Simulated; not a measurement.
A series of calculations on SiO$_{2}$

## 1. Relaxation

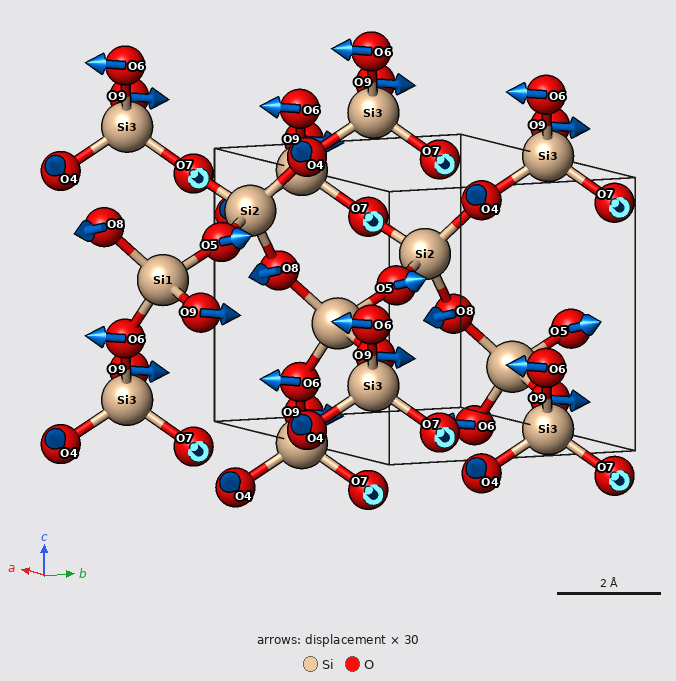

A relaxation of a crystal of SiO₂ (set up in P6_422). The starting structure is drawn; blue arrows show the displacements (the part carried along by the change of the cell is left out), 30 times their true length.

A ball-and-stick model of the cell of the calculation, repeated 2 × 1 × 1 with one cell outlined, seen from a free direction.

Case: volume × 0.91, shape and atoms relaxed.

These are results of DFT PBE, scalar-relativistic, plane waves, PAW, not measurements. Settings: plane-wave cutoff 420 eV; k-point mesh 6 × 6 × 4; occupations gaussian; smearing width 0.02 eV; no spin polarisation; cell relaxed at fixed volume; force threshold 0.01 eV/Å; at most 30 steps.

Which element moves most?

Answer. Oxygen: up to 0.028 Å, against 0.000 Å for silicon.

Describe the change and its energy.

Answer. The largest moves relative to the cell, 0.028 Å, are those of O4, O5, O6, O7, O8 and O9. O7 goes along [−2 −1 0]. Si stays in place. The drawn cell changes at constant volume: a = b 4.924 → 4.901 Å (−0.5 %), c 5.463 → 5.516 Å (+1.0 %). Near-neighbour distances that change, for instance: Si1–O5 1.584 → 1.591 Å. The space group stays P6_422 (No. 181). After 3 accepted moves (5 points after the start) the energy has fallen by 24.6 meV per cell of the calculation. The largest force component goes from 0.29 to 0.00063 eV/Å. Pressure: 16.06 GPa at the start and 13.82 GPa at the end. The SCF was repeated twice at an unchanged geometry on a basis and grid sized afresh for the cell, which shifted the energy by 0.3 meV per cell of the calculation at most.

## 2. Relaxation

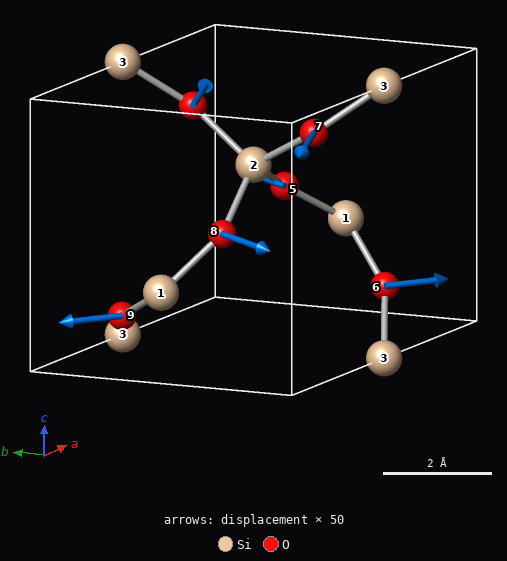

A relaxation of solid SiO2 (set up in P6_422). The starting structure is drawn; blue arrows show the displacements (the part carried along by the change of the cell is left out), 50 times their true length.

The picture is a ball-and-stick view of the cell of the calculation, seen from a free direction.

Case: volume × 0.94, shape and atoms relaxed.

Theory: DFT PBE, scalar-relativistic, plane waves, PAW. Settings: plane-wave cutoff 420 eV; k-point mesh 6 × 6 × 4; occupations gaussian; smearing width 0.02 eV; no spin polarisation; cell relaxed at fixed volume; force threshold 0.01 eV/Å; at most 30 steps.

Atoms of which element are displaced furthest, and by how much?

Oxygen: up to 0.025 Å, against 0.000 Å for silicon.

What happened in the run?

The largest moves relative to the cell, 0.025 Å, are those of O atoms. Si stays in place. The drawn cell changes at constant volume: a = b 4.996 → 4.978 Å (−0.4 %), c 5.482 → 5.522 Å (+0.7 %). Some distances before and after: O–Si 1.595 → 1.601 Å. The space group stays P6_422 (No. 181). The energy falls by 2.2 meV per atom in 3 accepted moves (5 points after the start). The largest force component goes from 0.26 to 0.00078 eV/Å. The pressure goes from 10.58 to 8.83 GPa. The SCF was repeated twice at an unchanged geometry on a basis and grid sized afresh for the cell, which shifted the energy by less than 0.05 meV per atom at most.

## 3. A change

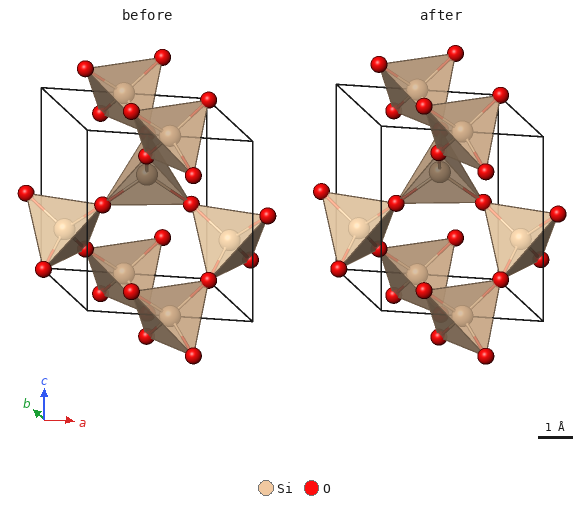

Left: solid SiO$_{2}$ (set up in P6_422). Right: the same structure after one change, at the same scale. The picture is a polyhedral view of the cell of the calculation, seen from a free direction.

The calculation used DFT r2SCAN, scalar-relativistic, plane waves, PAW. (plane-wave cutoff 500 eV; k-point mesh 6 × 6 × 4; occupations gaussian; smearing width 0.02 eV; no spin polarisation)

**Which change leads from the left to the right?**

Biaxial strain in the a–b plane, −2.0 %, is applied. The c axis and the atoms are relaxed.

**How do the computed properties respond?**

The energy rises by 5.2 meV per atom. The pressure goes from 0.0 to 2.0 GPa. The principal stresses (compression positive) are 0.0 GPa along c and 3.0 GPa across it. The volume changes by −1.7 %, with a = b 5.060 → 4.958 Å (−2.0 %), c 5.541 → 5.670 Å (+2.3 %). The largest moves relative to the cell, 0.017 Å, are those of O atoms. Si stays in place. Some distances before and after: O–Si 1.608 → 1.603 Å. The space group stays P6_422 (No. 181).

Wall times with 9 atoms in the input, where recorded: r2SCAN single point, 8.6 s on 2 threads of Arm Neoverse V1; PBE fixed-volume relaxation (2 runs), 43 s each on 2 threads of Arm Neoverse N1; r2SCAN cell relaxation, 60 s on 2 threads of Arm Neoverse V1. Launch command: `dft run input.yaml --threads 2 --pin off --max-ram 5120MiB --backend cpu --events-out ev --progress --plain --runs-dir out`. Each time covers all that its run computed. The hosts were shared, so the times are rough. The program was a development build.
